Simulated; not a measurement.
# BaPb: what the fields show

The calculation's input:

```
crystal:
  lattice:
    - [2.6939835951, -6.3941090048, 0.0]
    - [2.6939835951, 6.3941090048, 0.0]
    - [0.0, 0.0, 4.89468292]
  atoms:
    - { symbol: Ba, position: [0.86697272, 0.13302728, 0.25] }
    - { symbol: Ba, position: [0.13302728, 0.86697272, 0.75] }
    - { symbol: Pb, position: [0.57702926, 0.42297074, 0.25] }
    - { symbol: Pb, position: [0.42297074, 0.57702926, 0.75] }
kpoints:
  mp_grid: { grid: [8, 8, 9] }
  band_path:
    path:
      - [0.0, 0.0, 0.0]
      - [-0.5, 0.5, 0.0]
      - [-0.2943782151, 0.7056217849, 0.0]
      - [0.2943782151, 0.2943782151, 0.0]
      - [0.0, 0.0, 0.0]
      - [0.0, 0.0, 0.5]
      - [0.2943782151, 0.2943782151, 0.5]
      - [-0.2943782151, 0.7056217849, 0.5]
      - [-0.5, 0.5, 0.5]
    npoints: 8
scf:
  occupations: { method: fermi_dirac, width: 0.08 }
hamiltonian:
  xc: r2scan
  pseudopotentials: { kind: paw }
output:
  forces: true
  stress: true
  eigenvalues: true
  efg: { contact_densities: true }
  populations: true
  bader: true
  dos: { projected: true, de: 0.2, e_range: [-14, 8] }
  write_density: true
  write_potential: true
  elf: true
  volumetric_format: npy
```

Command:

```sh
dft run input.yaml --threads 1 --pin off --max-ram 3072MiB --backend cpu --events-out ev --progress --plain --runs-dir out
```

Below, planes, directions and counts refer to the conventional cell (a = 5.39 Å, b = 12.79 Å, c = 4.89 Å, α = 90.00°, β = 90.00°, γ = 90.00°).

Space group Cmcm; a cell that goes back to a database of computed crystals (as listed there, or changed since), not necessarily the ambient phase.

All numbers below come from DFT, r2SCAN, PAW with the program's default frozen-core files, scalar-relativistic.

In a PAW calculation such maps are meaningful between the atoms, not at the nuclei.

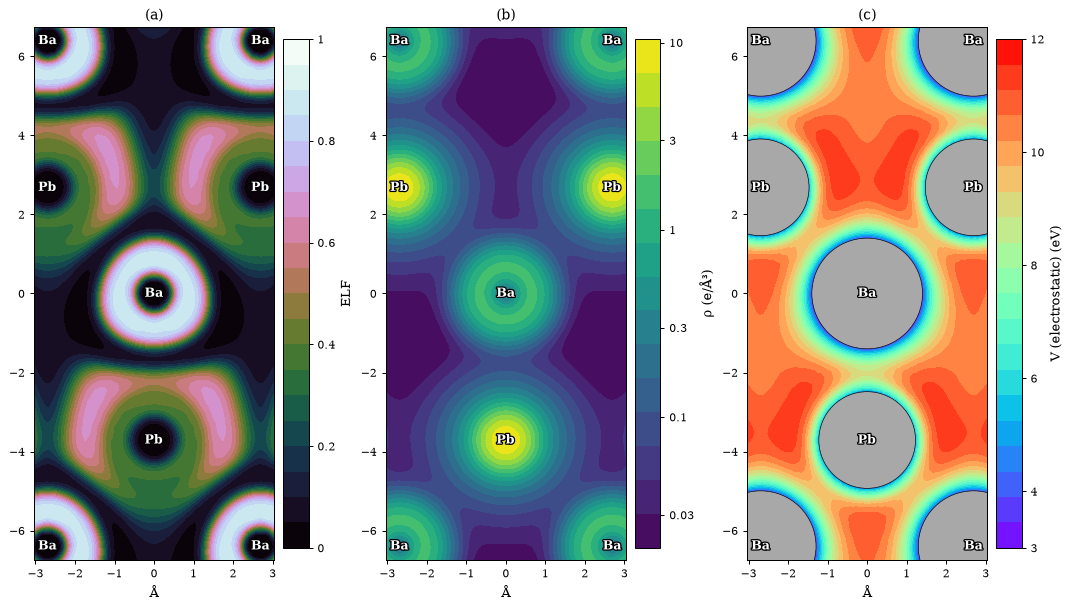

Figure 1. (a) electron localisation function; (b) valence electron density; (c) electrostatic potential (local pseudopotential plus Hartree) felt by an electron on the (001) plane of the conventional cell. Grey discs cover the atomic cores in the potential map.

**What does the map show?**

- Atoms in the plane: Ba and Pb.
- Ba–Pb (3.71 Å): ρ at the midpoint is about 0.09 e/Å³; the ELF peaks at about 0.50 in the valence shell of Pb, 1.5 Å from its nucleus, and drops to about 0.10 between the two atoms (no localised pair shows between them).
- Ba–Pb (3.80 Å): ρ is about 0.08 e/Å³ halfway; the ELF is about 0.20 at the midpoint: no localised pair shows between them.
- Between the atoms the lowest density in this plane is 0.02 e/Å³.
- The features right at Ba lie inside the PAW spheres, where the map follows smoothed inner orbitals and isn't to be read closely.
- Outside the cores the potential energy rises away from the atoms and is highest about 2.0 Å from the nearest atoms; its zero is arbitrary.

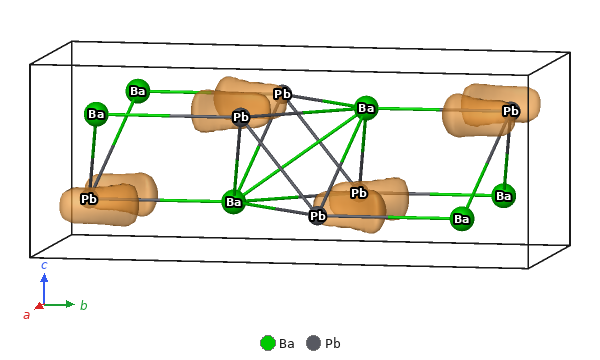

Figure 2. Isosurface of the electron localisation function at 0.6 (orange), seen slightly off an axis. Core shells and regions of very low density are left out. Sticks mark near contacts.

**Where are the electrons localised?**

The ELF exceeds this value in eight lobes on Pb, pointing away from the bonds (lone pairs), counted in one cell of 8 atoms. Regions shared between cells count once. Along the contacts the grid gives the following. Pb–Pb (3.14 Å): the ELF is about 0.40 at the midpoint.

**Metal or insulator at this level of theory?**

It is gapless in this calculation (a metal or semimetal).

The run behind this (4 atoms in its input) needed 2.3 min on one thread (processor not recorded). The program was a development build.
